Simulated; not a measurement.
System: BN (a slab or sheet, periodic in two directions).

Starting cell:
```
CELL_PARAMETERS angstrom
2.50880 0.00000 0.00000
-1.25440 2.17270 0.00000
0.00000 0.00000 26.00000
ATOMIC_POSITIONS crystal
B 0.00000 0.00000 0.50000
N 0.66667 0.33333 0.50000
```

Input of one of the runs behind the figure:
```
crystal:
  lattice:
    - [2.5087620658, 0.0, 0.0]
    - [-1.2543810329, 2.2161047147, 0.0]
    - [0.0, 0.0, 26.0]
  atoms:
    - { symbol: B, position: [0.0, 0.0, 0.5] }
    - { symbol: "N", position: [0.6666666667, 0.3333333333, 0.5] }
  periodic: [true, true, false]
basis:
  ecutwfc: 420
kpoints:
  mp_grid: { grid: [12, 12, 1] }
  band_path:
    path:
      - [0, 0, 0]
      - [0.5, 0, 0]
      - [0.3333333333333, 0.3333333333333, 0]
      - [0, 0, 0]
    npoints: 8
hamiltonian:
  xc: pbe
  dispersion: d3bj
scf:
  occupations: { method: gaussian, width: 0.02 }
output:
  forces: true
  stress: true
  eigenvalues: true
  write_density: true
  write_potential: true
  elf: true
  volumetric_format: npy
relax:
  adjacent_minimum: "off"
  f_tol: 0.01
  max_steps: 40
```

Run as:
```bash
dft run input.yaml --threads 1 --pin off --max-ram 3072MiB --backend cpu --events-out ev --progress --plain --runs-dir out
```

Method: a free-standing sheet under strain in its plane, atoms relaxed at each strain, energy counts from the given unstrained cell, the sheet is isolated along c, plane waves with PAW datasets, Γ-centred k mesh. Level: PBE with D3(BJ), no spin polarisation.

```
       setting     value
   wave cutoff    420 eV
        k mesh   12×12×1
   occupations  Gaussian
smearing width   0.02 eV
      boundary  isolated
   strain kind   along y
```

Predict the energy change against strain. The strain takes the values −2, 0, 2, 5 %.

The energy rises on both sides of the starting structure, which is therefore the lowest of these points. The energy change is 20 meV/cell at strain −2 % and 114 meV/cell at 5 %; the lowest computed point is at strain 0 % (0 meV/cell), and no other minimum shows among the points.

| strain (%) | energy change (meV/cell) |
| --- | --- |
| −2 | 20 |
| 0 | 0 |
| 2 | 19 |
| 5 | 114 |

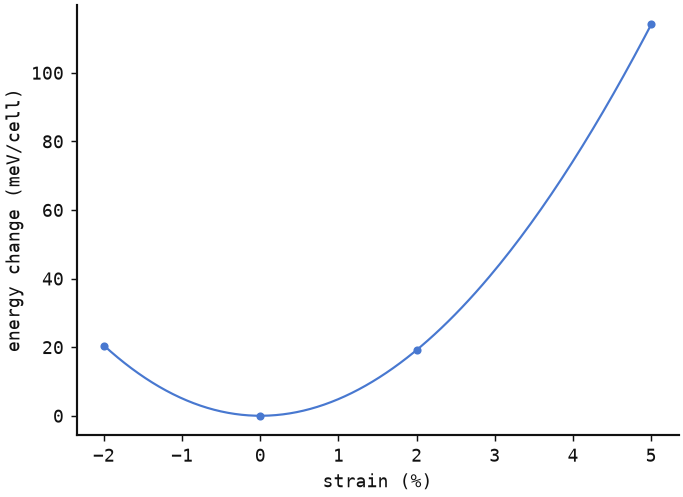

Caveats: xc potential rough in thin density.

Wall-clock times with 2 atoms in the input: PBE+D3(BJ) cell relaxation, 12 s; PBE+D3(BJ) relaxation (3 runs), 23 to 25 s each. They ran on one thread (processor not recorded). The times give a sense of scale, and aren't a controlled comparison. The program was a development build.
